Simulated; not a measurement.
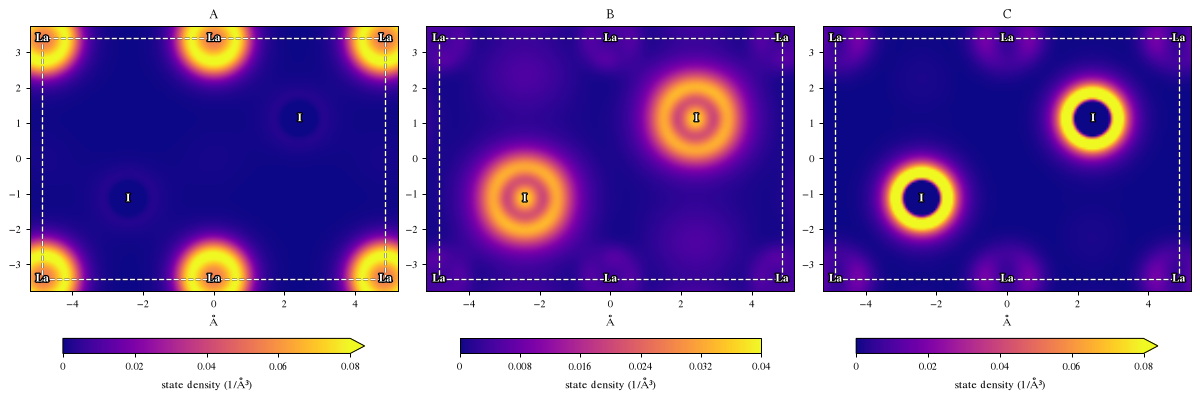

LaI: densities of the states in three energy windows, on the (110) plane of the conventional cell.

Space group P6_3/mmc; the calculation finds a residual pressure of about −3 GPa at this fixed cell. Spin-orbit coupling, left out here, splits and shifts the levels of such heavy elements, by tenths of an eV up to several eV.

These are results of an electronic-structure code, DFT LDA, scalar-relativistic, plane waves, PAW, not measurements.

Core electrons are frozen (PAW), so the fields are smoothed inside the atomic spheres.

**The windows, about the Fermi level, are −17.9 to −16.6 eV, −15.4 to −14.2 eV and −6.7 to −3.1 eV. Which panel shows which?**

Panel A: −17.9 to −16.6 eV, a separate group of bands (semicore or deep states), mainly La 5p (95 %).
Panel B: −6.7 to −3.1 eV, a separate group of bands, mainly I 5p (80 %) and La 5d (10 %).
Panel C: −15.4 to −14.2 eV, a separate group of bands (semicore or deep states), mainly I 5s (80 %) and La 5p (10 %).
The characters are Löwdin shares on a minimal set of atomic orbitals.

The run took 22 s on 1 thread of Arm Neoverse N1 (shared host), peak memory 0.42 GiB.
